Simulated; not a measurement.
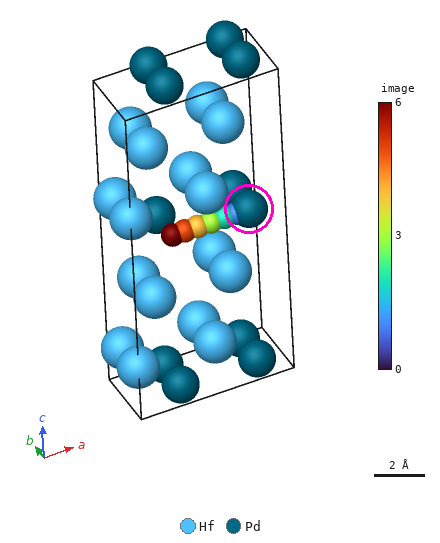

NEB run on a defect cell of composition Hf16Pd7 with a Pd vacancy (23 atoms in the cell). Images are numbered from 0 (start) to 6 (end). The start is drawn whole; smaller spheres mark the moving atoms (Pd) in the later images, joined by lines and coloured by the number of the image. The picture is a spheres-only view of the simulation cell (origin moved), seen slightly off an axis. The moving atom is ringed, with any periodic copies.

All numbers below come from DFT, PAW plane waves, PBE. Run with plane-wave cutoff 420 eV; k-point mesh 2 × 2 × 2; Fermi-Dirac smearing 0.05 eV; 5 movable images; climbing image; force threshold 0.05 eV/Å; iteration limit 40.

### Describe the path and its energy.

It is a vacancy jump: a nearby atom moves into the empty site and leaves its own site empty. A Pd atom travels furthest, 3.27 Å from end to end, along −a, on a straight line. At the highest image its nearest neighbour (Hf) is 2.58 Å away, against 2.89 Å at the start, and the surrounding atoms stand up to 0.22 Å off the mean of their end positions. The two ends have the same energy, and the highest point, image 3, lies 2.58 eV above the start. The band converged in 5 iterations, with a climbing image at the top.

Limits of the set-up: the k-point mesh is coarse for a cell with partly filled bands; the periodic images lie only 6.6 Å apart, so the values are limited by the cell's size.

The run took 24 min on 4 threads of Arm Neoverse V1, with other jobs on the host, peak memory 5.4 GiB.
